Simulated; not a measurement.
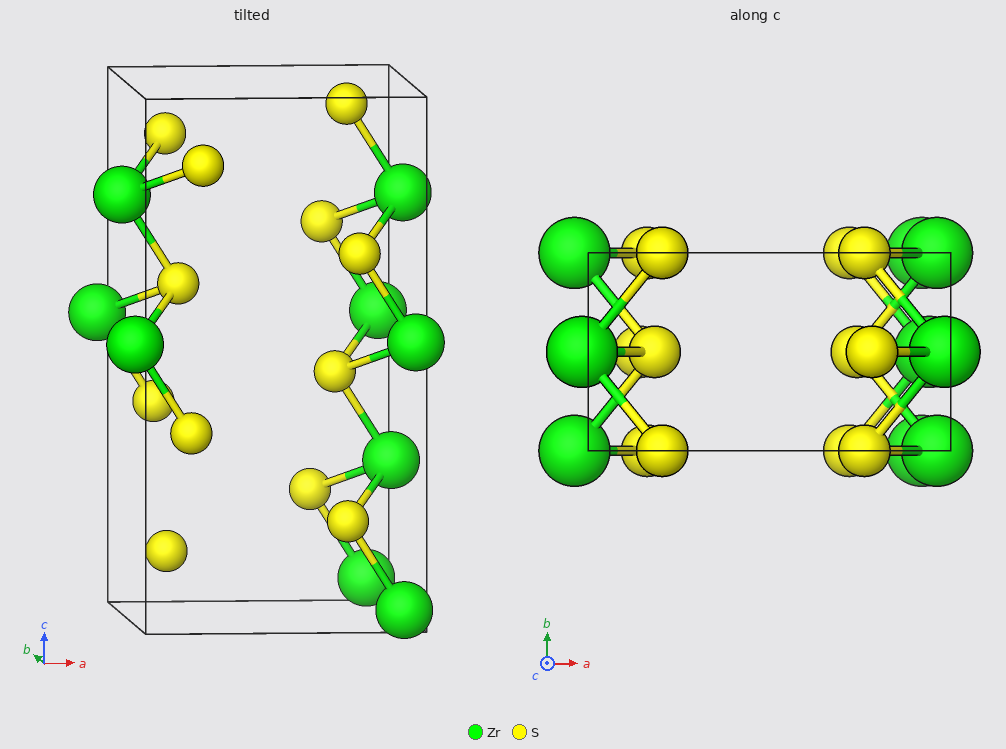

Ball-and-stick representation of a periodic structure, projected slightly off an axis and along the c axis. The wireframe shows the conventional unit cell.

ZrS2, space group Pm (No. 6), a = 6.76 Å, b = 3.69 Å, c = 12.78 Å, α = 90.00°, β = 92.53°, γ = 90.00°.

The numbers come from DFT PBE, scalar-relativistic, plane waves, PAW, using an energy cutoff of 420 eV, k-points about 0.25 Å⁻¹ apart, Gaussian smearing of 0.05 eV, no spin polarisation.

**What is the band gap, if any?**

A semiconductor at this level, with a gap of 1.14 eV on the k-mesh (the true edges may lie between mesh points, so the gap can be somewhat smaller).

**What is the pressure at this volume?**

The computed pressure is 2.0 GPa (compressed: it would expand). The stress isn't hydrostatic: its largest component is 3.1 GPa in size.

Provenance: a structure as deposited in the Crystallography Open Database. The cell was then strained or its atoms displaced on purpose. A calculation with the program used it as input.

At this level of theory the run's own cell isn't at rest (forces up to 4.2 eV/Å), so its distances can differ from those at equilibrium, the more so the softer the solid.

The PBE single point behind this (12 atoms in its input) took 16 s of wall time on 2 threads of Intel Xeon Platinum 8124M (Skylake/Cascade Lake), with a peak memory of 0.73 GiB. The command was `dft run input.yaml --threads 2 --pin off --max-ram 5120MiB --backend cpu --events-out ev --progress --plain --runs-dir out`. The host was shared, so the time is rough. The program was a development build.
